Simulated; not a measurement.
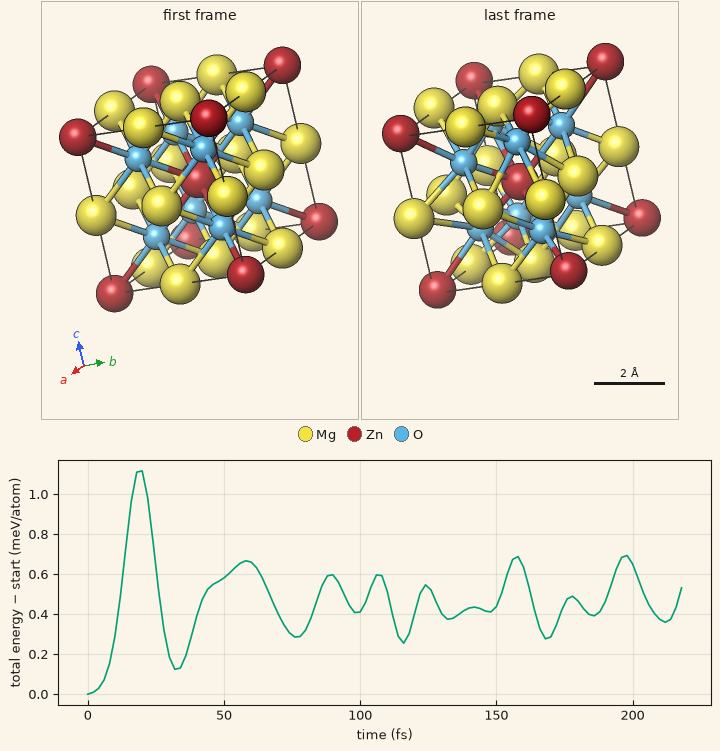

Molecular dynamics of a 16-atom cell of Mg3ZnO4 (set up in Pm-3m), 218 fs long. A ball-and-stick model of the reduced simulation cell, seen slightly off an axis. Bonds to atoms that aren't drawn are left out. Lengths and directions refer to the drawn axes.

Method: DFT PBEsol, scalar-relativistic, plane waves, PAW. Settings: plane-wave cutoff 420 eV; k-point mesh 2 × 2 × 2; Fermi-Dirac smearing 0.224 eV; volume 1.1 times that of the reference cell; constant energy (NVE); velocities drawn for 2600 K; time step 2 fs.

How well is the energy conserved, and can the run be trusted?

Answer. The total energy stays between 0 and 1.1 meV per atom of its start. A straight-line fit has a slope that amounts to +0.024 meV per atom over 218 fs (under 0.1 % of the mean kinetic energy), and the ripple about it is 0.5 % of the kinetic energy's fluctuation. With a drift under 2 % and a ripple under 7 %, the integration is accurate. The mean temperature in the second half is 1377 K (standard deviation 166 K). The first frame carries almost no forces, so kinetic energy first flows into potential energy: the temperature drops from 2600 to 745 K within 20 fs, and without a thermostat its mean stays below the start. The potential energy in the second half lies on average 149 meV per atom above the first frame. The mean pressure there is −5.0 GPa.

Time and hardware: the PBEsol dynamics run behind this (16 atoms in its input) took 93 s (wall time) on 4 threads (processor not recorded). Command: `dft run input.yaml --threads 4 --pin off --max-ram 5120MiB --backend cpu --events-out ev --progress --plain --runs-dir out`. The program was a development build.
